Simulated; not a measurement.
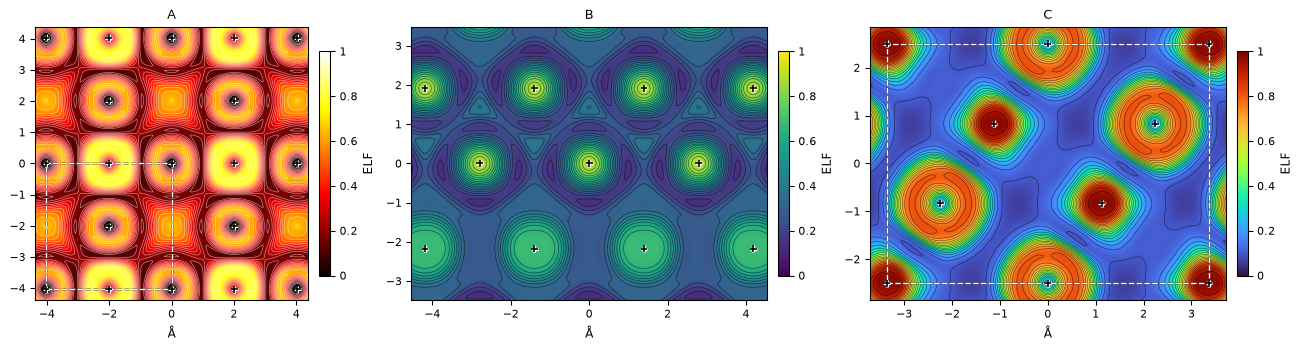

The electron localisation function of 3 systems, each on a plane through atoms (crosses mark nuclei in the plane).

These are results of DFT PBEsol, scalar-relativistic, plane waves, PAW, not measurements.

System 1: Fe$_{2}$Pt, the (101) plane of the conventional cell. Space group P-3m1; a cell that goes back to a database of computed crystals (as listed there, or changed since), not necessarily the ambient phase; spin-polarised.

```xyz
3
Lattice="2.7910 0.0000 0.0000 -1.3955 2.4171 0.0000 0.0000 0.0000 5.7860" Properties=species:S:1:pos:R:3 pbc="T T T"
Fe    0.0000    1.6114    3.7643
Fe    1.3955    0.8057    2.0217
Pt    0.0000    0.0000    0.0000
```

System 2: TiO, the (010) plane of the conventional cell. Space group Pm-3m; a cell that goes back to a database of computed crystals (as listed there, or changed since), not necessarily the ambient phase; computed without spin polarisation.

```
Ti O
1.0
     4.03351    0.00000    0.00000
     0.00000    4.03351    0.00000
     0.00000    0.00000    4.03351
Ti O
3 3
Direct
  0.50000 0.50000 0.00000
  0.00000 0.50000 0.50000
  0.50000 0.00000 0.50000
  0.00000 0.50000 0.00000
  0.50000 0.00000 0.00000
  0.00000 0.00000 0.50000
```

System 3: CoO, the (110) plane of the conventional cell. Space group R-3m; a structure from a database of computed crystals, not necessarily the ambient phase; changed on purpose from its base cell (strain -0.040 along x and y, -0.080 along z, atoms carried along); computed pressure about 21 GPa in this cell; spin-polarised.

```yaml
crystal:
  lattice:
    - [2.89050, 0.00000, 0.00000]
    - [-1.44525, 2.50325, 0.00000]
    - [0.00000, 0.00000, 6.73420]
  atoms:
    - { symbol: Co, position: [0.00000, 0.00000, 0.00000] }
    - { symbol: Co, position: [0.66667, 0.33333, 0.33333] }
    - { symbol: Co, position: [0.33333, 0.66667, 0.66667] }
    - { symbol: O, position: [0.33333, 0.66667, 0.16667] }
    - { symbol: O, position: [0.00000, 0.00000, 0.50000] }
    - { symbol: O, position: [0.66667, 0.33333, 0.83333] }
```

Which map belongs to which system?

Answer. Panel A is system 2, TiO: the plane holds Ti and O. Ti–O (2.02 Å): the ELF peaks at about 0.80 in the valence shell of O, 0.6 Å from its nucleus, and is about 0.15 at the midpoint: no shared electron pair shows on this line. Panel B is system 1, Fe$_{2}$Pt: the plane holds Fe and Pt. Fe–Fe (2.37 Å): the ELF is about 0.25 at the midpoint; no shared electron pair shows on this line. Panel C is system 3, CoO: the plane holds Co and O. Co–O (2.01 Å): the ELF peaks at about 0.80 in the valence shell of O, 0.6 Å from its nucleus, and is about 0.15 at the midpoint: no shared electron pair shows on this line.

Time and hardware: 3 timed runs behind this (inputs of 2 to 6 atoms) took 18 to 63 s of wall time each, on one thread of Intel Xeon 6975P-C (Granite Rapids). Launch command: `dft run input.yaml --threads 1 --pin off --max-ram 2560MiB --backend cpu --events-out ev --progress --plain --runs-dir out`. The hosts were shared with other jobs. The program was a development build.
